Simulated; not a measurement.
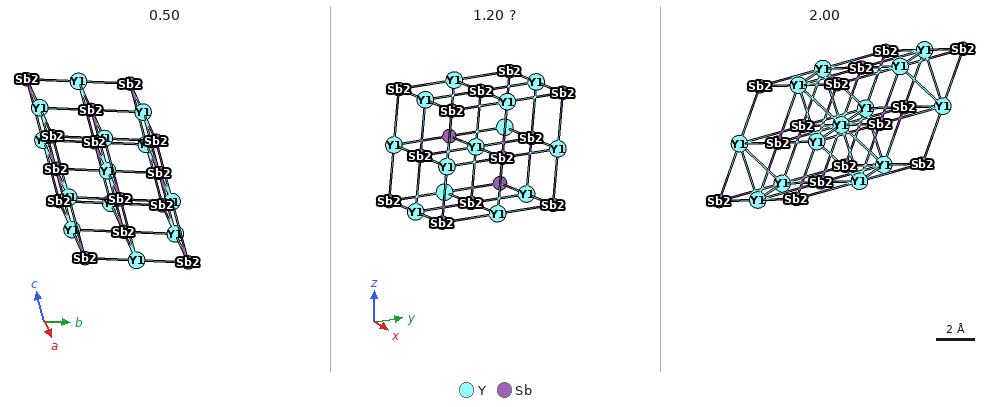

A scan of solid YSb (Fm-3m): the ratio of the cell's length along [111] to its lengths across, counted as 1 for the reference, is changed at fixed volume (a trigonal path), with the atoms kept at their fractional coordinates. x, y and z are the Cartesian axes of the input. Style: ball-and-stick. Shown: the conventional cell (4 times the calculation's cell), slightly off an axis. Lengths and directions refer to the drawn axes.

Level of theory: DFT r2SCAN, scalar-relativistic, plane waves, PAW. (plane-wave cutoff 500 eV; k-point mesh 14 × 14 × 14; occupations gaussian; smearing width 0.15 eV; no spin polarisation). Energies (free energies at the smearing named) are counted from the cell as listed in its source, which wasn't relaxed.

```csv
axial ratio over its reference value,energy change (meV/atom)
0.50,484
0.60,400
0.71,265
0.85,80
0.93,17
1.00,0
1.08,22
1.20,?
1.41,458
1.70,841
2.00,1021
```

One row is withheld. What is its energy?

A straight line between the two neighbours gives 181 meV/atom. A cubic through the four nearest rows (1.00, 1.08, 1.41, 1.70) gives, with Lagrange weights, (−0.5488)(0) + (1.2830)(22) + (0.3058)(458) + (−0.0400)(841) = 135 meV/atom. The calculation gives 130 meV/atom, so the cubic is 5 meV/atom too high and the straight line 51 meV/atom too high, as the curve bends upwards here.

The whole profile:

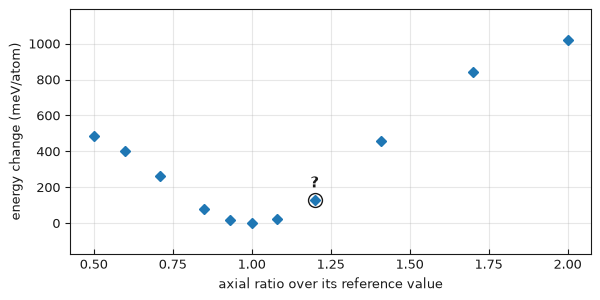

Run times: 11 of the runs behind this (r2SCAN single point; inputs of 2 atoms) took 14 to 47 s of wall time each (median 37 s), on one thread of Arm Neoverse V1. Launch command: `dft run input.yaml --threads 1 --pin off --max-ram 2560MiB --backend cpu --events-out ev --progress --plain --runs-dir out`. The hosts were shared, and the program was a development build.
